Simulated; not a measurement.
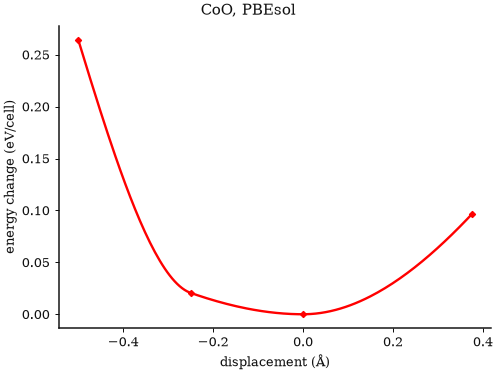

The picture above shows the energy change against displacement for CoO, space group I4/mmm (No. 139).

Structure:
```xyz
2
Lattice="-1.5080 1.5080 2.1072 1.5080 -1.5080 2.1072 1.5080 1.5080 -2.1072" Properties=species:S:1:pos:R:3 pbc="T T T"
Co    0.0000    0.0000    0.0000
O     0.0000    0.0000    2.1072
```

Computed with an electronic-structure code: all atoms of one element of a crystal moved along a line, all else fixed, by plane-wave density functional theory with PAW datasets, free energies less that of the undisturbed cell, pressure positive in compression; scalar-relativistic. Level: PBEsol, collinear spin.

- wave cutoff: 420 eV
- k mesh: 22×22×22
- occupations: Gaussian
- smearing width: 0.15 eV
- k shift: (0, 0, 0) (mesh steps)
- start: as given
- moved element: O
- direction: (0, 1, 0) (Cartesian unit vector)

From this curve and the settings, what does the calculation give for the force along the direction (sum over moved atoms), pressure and total moment at the same points?

The force along the direction (sum over moved atoms) falls from 1.78 eV/Å at displacement −0.500 Å to −0.93 eV/Å at 0.375 Å, and changes sign near 0.00 Å. The pressure goes from 9.7 GPa at displacement −0.500 Å to 1.0 GPa at 0.375 Å, not monotonically, with a low of −9.2 GPa at 0.000 Å, and changes sign near −0.33 Å and 0.34 Å. The total moment goes from 2.835 μB/cell at displacement −0.500 Å to 2.899 μB/cell at 0.375 Å, not monotonically, with a high of 2.940 μB/cell at −0.250 Å.

```csv
displacement (Å),force along the direction (sum over moved atoms) (eV/Å),pressure (GPa),total moment (μB/cell)
-0.500,1.78,9.7,2.835
-0.250,0.33,-4.7,2.940
0.000,0.00,-9.2,2.930
0.375,-0.93,1.0,2.899
```

Caveats: reference crystal is not relaxed; state may not be the lowest.

Timing: 4 of the runs behind this (PBEsol single point; inputs of 2 atoms) took 62 s to 3.6 min of wall time each, on one thread of Arm Neoverse V1. Launch command: `dft run input.yaml --threads 1 --pin off --max-ram 2560MiB --backend cpu --events-out ev --progress --plain --runs-dir out`. The hosts were shared, and the program was a development build.
